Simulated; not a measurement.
LaN

The calculation's input:

```
crystal:
  lattice:
    - [4.3982278161, 0.0, 0.0]
    - [0.0, 4.3982278161, 0.0]
    - [0.0, 0.0, 3.7053445473]
  atoms:
    - { symbol: La, position: [0.0, 0.5, 0.73851] }
    - { symbol: La, position: [0.5, 0.0, 0.26149] }
    - { symbol: "N", position: [0.0, 0.0, 0.0] }
    - { symbol: "N", position: [0.5, 0.5, 0.0] }
hamiltonian:
  xc: r2scan
  pseudopotentials: { kind: paw }
kpoints:
  mp_grid: { grid: [6, 6, 7] }
scf:
  occupations: { method: fermi_dirac, width: 0.05 }
output:
  forces: true
  stress: true
  eigenvalues: true
  write_density: true
  write_potential: true
  elf: true
  volumetric_format: npy
```

Launched as:

```sh
dft run input.yaml --threads 2 --pin off --max-ram 5632MiB --backend cpu --events-out ev --progress --plain --runs-dir out
```

Below, planes, directions and counts refer to the conventional cell (a = 4.40 Å, b = 4.40 Å, c = 3.71 Å, α = 90.00°, β = 90.00°, γ = 90.00°).

Space group P4/nmm; a structure from a database of computed crystals, not necessarily the ambient phase; not relaxed (largest force 0.5 eV/Å); computed pressure about 4 GPa in this cell.

Theory: Kohn-Sham DFT of a periodic cell, r2SCAN, built-in PAW.

### What can the converged valence pseudo-density and electron localisation function tell about the bonding?

La–N (2.40 Å): the density is about 0.51 e/Å³ at the midpoint; the ELF peaks at about 0.80 in the valence shell of N, 0.6 Å from its nucleus, and drops to about 0.25 between the two atoms: a closed-shell, largely ionic contact.

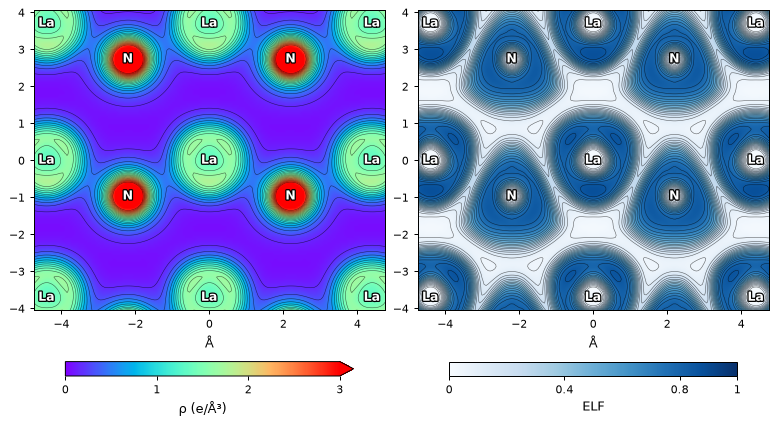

Computed valence pseudo-density and electron localisation function on the (100) plane of the conventional cell, in this order. 

Core electrons are frozen (PAW), and the valence fields are smoothed inside the atomic spheres.
